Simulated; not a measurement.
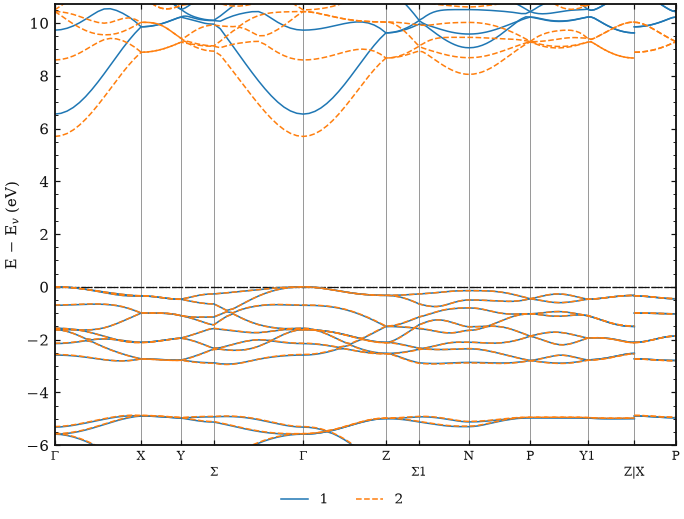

Band structures of SiO2, space group I-42d (No. 122), 6 atoms in the primitive cell (a = 4.955 Å, c = 7.311 Å (tetragonal axes)), by two methods on the same cell. Each is counted from its own valence-band top.

Q: Which curve is which? The methods: LDA, r2SCAN.

A: 1 is r2SCAN; 2 is LDA. r2SCAN gives a gap of 6.55 eV along the path and LDA gives a gap of 5.70 eV along the path.

Settings. r2SCAN: built-in PAW, no spin polarisation, no spin-orbit coupling, 8×8×8 k mesh, 500 eV cutoff, Fermi-Dirac smearing of 0.05 eV. LDA: built-in PAW, no spin polarisation, no spin-orbit coupling, 8×8×8 k mesh, 420 eV cutoff, Fermi-Dirac smearing of 0.05 eV.

In reduced coordinates of the cell that was run, X is (0, 0, 0.5), Y is (−0.23, 0.23, 0.5), Σ is (−0.365, 0.365, 0.365), Z is (0.5, 0.5, −0.5), Σ1 is (0.365, 0.635, −0.365), N is (0, 0.5, 0), P is (0.25, 0.25, 0.25) and Y1 is (0.5, 0.5, −0.23). The PAW data sets were made with another functional. LDA, GGA and most meta-GGA functionals understate gaps. The usual form of SiO2 is α-quartz.

Wall time of the runs with 6 atoms in the input: LDA band structure, 31 s; r2SCAN band structure, 37 s. They ran on one thread of Intel Xeon at 2.3 GHz. This isn't a like-for-like benchmark. The hosts were shared with other jobs. The program was a development build.
